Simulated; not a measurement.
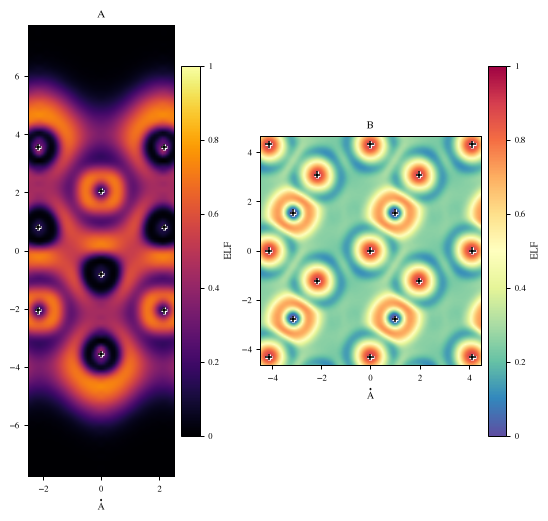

The electron localisation function of 2 systems, each on a plane through atoms (crosses mark nuclei in the plane).

Computed with an electronic-structure code, DFT PBEsol, scalar-relativistic, plane waves, PAW.

System 1: Fe2C, the (001) plane of the conventional cell. Space group Pnnm; changed on purpose from its base cell (volume × 0.88, shape and atoms relaxed); computed pressure about 44 GPa in this cell; spin-polarised.

```cif
data_structure
_symmetry_space_group_name_H-M 'P 1'
_symmetry_Int_Tables_number 1
_cell_length_a 4.1443
_cell_length_b 4.3147
_cell_length_c 2.6724
_cell_angle_alpha 90.000
_cell_angle_beta 90.000
_cell_angle_gamma 90.000
_cell_volume 47.79
loop_
_atom_site_label
_atom_site_type_symbol
_atom_site_fract_x
_atom_site_fract_y
_atom_site_fract_z
_atom_site_occupancy
Fe1 Fe 0.23796 0.64167 0.00000 1
Fe2 Fe 0.76204 0.35833 0.00000 1
Fe3 Fe 0.26204 0.14167 0.50000 1
Fe4 Fe 0.73796 0.85833 0.50000 1
C1 C 0.00000 0.00000 0.00000 1
C2 C 0.50000 0.50000 0.50000 1
```

System 2: Al2Ru (slab), the (110) plane of the calculation cell, a cut from vacuum to vacuum. Not relaxed (largest force component 0.9 eV/Å); computed without spin polarisation.

Question: Which map belongs to which system?

Answer: Panel A is system 2, Al2Ru: the plane holds Al and Ru. Al–Ru (2.51 Å): the ELF is about 0.40 at the midpoint. Panel B is system 1, Fe2C: the plane holds Fe and C. Fe–C (1.83 Å): the ELF peaks at about 0.75 in the valence shell of C, 0.6 Å from its nucleus, and is about 0.30 at the midpoint.

Wall-clock times with 6 atoms in the input: PBEsol single point, 28 s on one thread; PBEsol fixed-volume relaxation, 4.4 min on 2 threads. They ran on Intel Xeon at 2.5 GHz (Skylake/Cascade Lake). Launch command of the longer: `dft run input.yaml --threads 2 --pin off --max-ram 5120MiB --backend cpu --events-out ev --progress --plain --runs-dir out`. The times give a sense of scale, and aren't a controlled comparison. The hosts were shared, so the times are rough. The program was a development build.
